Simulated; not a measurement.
```
CELL_PARAMETERS angstrom
5.30100 0.00000 0.00000
0.00000 6.29800 0.00000
0.00000 0.00000 3.88200
ATOMIC_POSITIONS crystal
Te 0.72000 0.14000 0.50000
Te 0.78000 0.64000 0.00000
Te 0.28000 0.86000 0.50000
Te 0.22000 0.36000 0.00000
Co 0.50000 0.50000 0.50000
Co 0.00000 0.00000 0.00000
```

Space group Pnnm; computed pressure about 9 GPa in this cell; spin-polarised.

Theory: Kohn-Sham DFT of a periodic cell, BLYP, built-in PAW.

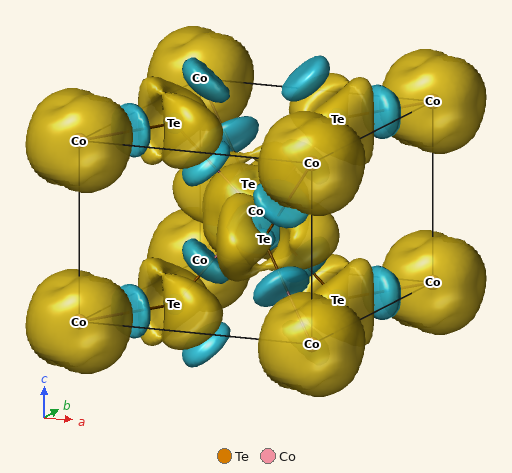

CoTe$_{2}$. Isosurfaces of the spin density (up minus down) at +0.003 (yellow) and −0.003 e/Å³ (cyan), seen slightly off an axis. Sticks mark near contacts.

In a PAW calculation such maps are meaningful between the atoms, not at the nuclei.

Where is the spin, and how is it ordered?

Answer. The largest spin moments sit on Co: +0.5 μB (×2) in one cell of 6 atoms: parallel moments (a ferromagnetic arrangement) in this solution. The cell of the calculation (6 atoms) carries 1.0 μB of net spin moment.

The BLYP band structure behind this (6 atoms in its input) took 63 s (wall time) on 2 threads of Intel Xeon Platinum 8488C (Sapphire Rapids), with a peak memory of 1.4 GiB. The host was shared, so the time is rough. The program was a development build.
